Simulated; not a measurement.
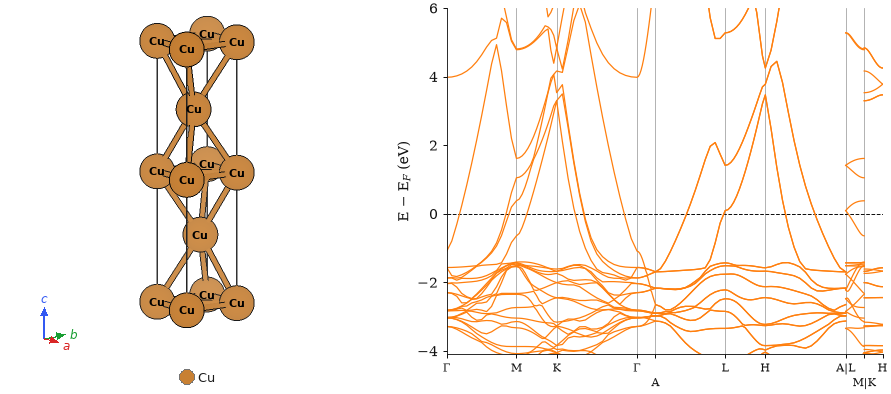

Band structure, beside the structure. Energies are counted from the Fermi level.

Input of the run:

```yaml
crystal:
  lattice:
    - [2.5307640267, 0.0, 0.0]
    - [-1.2653820134, 2.1917059381, 0.0]
    - [0.0, 0.0, 8.26181508]
  atoms:
    - { symbol: Cu, position: [0.6666666667, 0.3333333333, 0.75] }
    - { symbol: Cu, position: [0.0, 0.0, 0.5] }
    - { symbol: Cu, position: [0.3333333333, 0.6666666667, 0.25] }
    - { symbol: Cu, position: [0.0, 0.0, 0.0] }
hamiltonian:
  xc: pbesol
  pseudopotentials: { kind: paw }
kpoints:
  mp_grid: { grid: [12, 12, 4] }
  band_path:
    path:
      - [[0.0, 0.0, 0.0], [0.5, 0.0, 0.0], [0.3333333333, 0.3333333333, 0.0], [0.0, 0.0, 0.0], [0.0, 0.0, 0.5], [0.5, 0.0, 0.5], [0.3333333333, 0.3333333333, 0.5], [0.0, 0.0, 0.5]]
      - [[0.5, 0.0, 0.5], [0.5, 0.0, 0.0]]
      - [[0.3333333333, 0.3333333333, 0.0], [0.3333333333, 0.3333333333, 0.5]]
    npoints: 14
scf:
  occupations: { method: fermi_dirac, width: 0.05 }
  n_extra_bands: 10
output:
  forces: true
  stress: true
  eigenvalues: true
  fatbands: true
```

System: Cu, space group P6_3/mmc (No. 194), 4 atoms in the cell.

Method: PBEsol, built-in PAW, no spin polarisation, no spin-orbit coupling, 12×12×4 k mesh, 420 eV cutoff, Fermi-Dirac smearing of 0.05 eV.

Is there a gap at the Fermi level?

Answer. A metal: 4 bands cross the Fermi level along this path.

Which levels at Γ lie nearest to the Fermi level?

Answer. At Γ the nearest levels lie 1.09 eV below and 3.98 eV above the Fermi level.

The PAW data sets were made with another functional. This isn't the form of Cu at room conditions, which is fcc.

Time and hardware: the PBEsol band structure behind this (4 atoms in its input) took 4.9 s of wall time on 2 threads of Intel Xeon 6975P-C (Granite Rapids), with a peak memory of 0.43 GiB. The command was `dft run input.yaml --threads 2 --pin off --max-ram 5632MiB --backend cpu --events-out ev --progress --plain --runs-dir out`. The host was shared, and the program was a development build.
